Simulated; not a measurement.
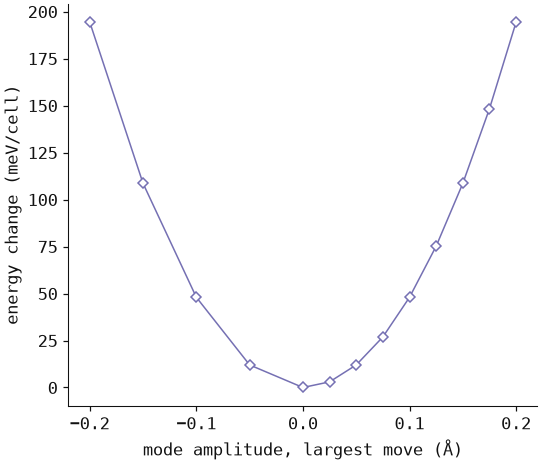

The figure shows the energy change against mode amplitude for SnO, space group P4/nmm (No. 129).

Structure:
```xyz
4
Lattice="3.8682 0.0000 0.0000 0.0000 3.8682 0.0000 0.0000 0.0000 5.0673" Properties=species:S:1:pos:R:3 pbc="T T T"
Sn    0.0000    1.9341    1.1591
Sn    1.9341    0.0000    3.9082
O     0.0000    0.0000    0.0000
O     1.9341    1.9341    0.0000
```

Displacement pattern for amplitude 1 (x, y, z for each atom, in the order of the cell):
```
atom      x      y     z
 Sn1   0.71   0.71  0.00
 Sn2  -0.71  -0.71  0.00
  O3  -0.07   0.07  0.00
  O4   0.07  -0.07  0.00
```

Method: a normal mode of the cell frozen into a crystal at growing amplitude, by plane-wave density functional theory with PAW datasets, free energies less that of the undisturbed cell, pressure positive in compression; scalar-relativistic. Level: PBE, no spin polarisation.

wave cutoff 420 eV; k mesh 10×10×8; occupations Gaussian; smearing width 0.05 eV; k shift (0, 0, 0) (mesh steps); start relaxed.

The points at mode amplitude −0.15, −0.05, 0.1 and 0.2 follow from computed ones by symmetry.

From this curve and the settings, what does the calculation give for the force along the mode, pressure and gap on the k mesh at the same points?

The force along the mode falls from 1.98 eV/Å at mode amplitude −0.200 Å to −1.98 eV/Å at 0.200 Å, and changes sign near 0.000 Å. The pressure goes from 1.681 GPa at mode amplitude −0.200 Å to 1.681 GPa at 0.200 Å, not monotonically, with a low of 0.011 GPa at 0.000 Å. The gap on the k mesh stays open and runs from 0.550 eV at mode amplitude −0.200 Å to 0.550 eV at 0.200 Å, with its least value, 0.498 eV, at 0.000 Å.

```csv
"mode amplitude, largest move (Å)",force along the mode (eV/Å),pressure (GPa),gap on the k mesh (eV)
-0.200,1.98,1.681,0.550
-0.150,1.46,0.953,0.528
-0.100,0.96,0.430,0.511
-0.050,0.48,0.116,0.501
0.000,0.00,0.011,0.498
0.025,-0.24,0.037,0.498
0.050,-0.48,0.116,0.501
0.075,-0.72,0.247,0.505
0.100,-0.96,0.430,0.511
0.125,-1.21,0.666,0.519
0.150,-1.46,0.953,0.528
0.175,-1.72,1.291,0.538
0.200,-1.98,1.681,0.550
```

Run times: 9 of the runs behind this (PBE single point; inputs of 4 atoms) needed 13 to 30 s of wall time each (median 27 s), on 2 threads of Intel Xeon at 2.5 GHz (Skylake/Cascade Lake). Launch command: `dft run input.yaml --threads 2 --pin off --max-ram 5120MiB --backend cpu --events-out ev --progress --plain --runs-dir out`. The hosts were shared, so the times are rough. The program was a development build.
